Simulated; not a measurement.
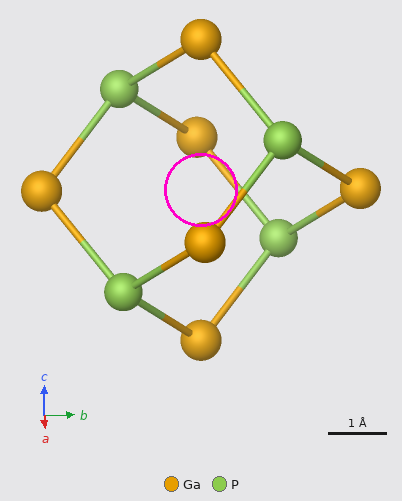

Perfect GaP. Style: ball-and-stick. Shown: the atoms within 3.8 Å of one point, from a free direction.

Method: DFT PBE, scalar-relativistic, plane waves, PAW. Settings: plane-wave cutoff 420 eV; k-point mesh 3 × 3 × 3; occupations gaussian; smearing width 0.01 eV; no spin polarisation. The cell is small and the k-mesh coarse, so the numbers are rough. A uniform background neutralises the charged cell. The axes drawn are those of the host's conventional cell.

An extra hydrogen atom is put between the host's atoms (an interstitial) at the ringed place, in charge state +1. The supercell has 8 sites, and the atoms are relaxed at the host's cell.

**Predict the relaxed surroundings of the defect.**

The H atom starts at a place that has, in the undisturbed host, about 4 P at 2.38 Å, 6 Ga at 2.75 Å around it and ends with 4 P at 2.35 Å, 6 Ga at 2.75 Å. Of the host's atoms, a phosphorus atom moves furthest from its site, by 0.04 Å.

The relaxed defect, seen from the same direction:

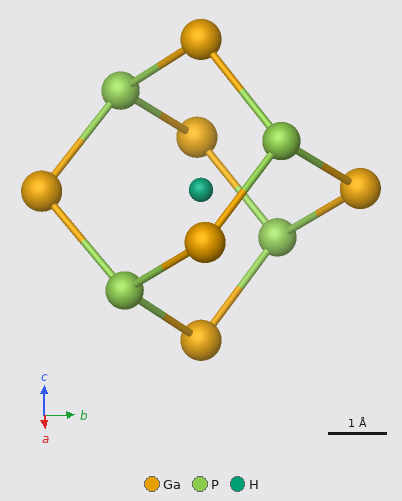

Wall times, where recorded: PBE single point (8 atoms), 1.4 s on 4 threads of Arm Neoverse V1; PBE relaxation (9 atoms), 4.4 s on 4 threads of Intel Xeon at 2.6 GHz (Ice Lake). Each time covers all that its run computed. The machines were shared, so the times are rough. The program was a development build.
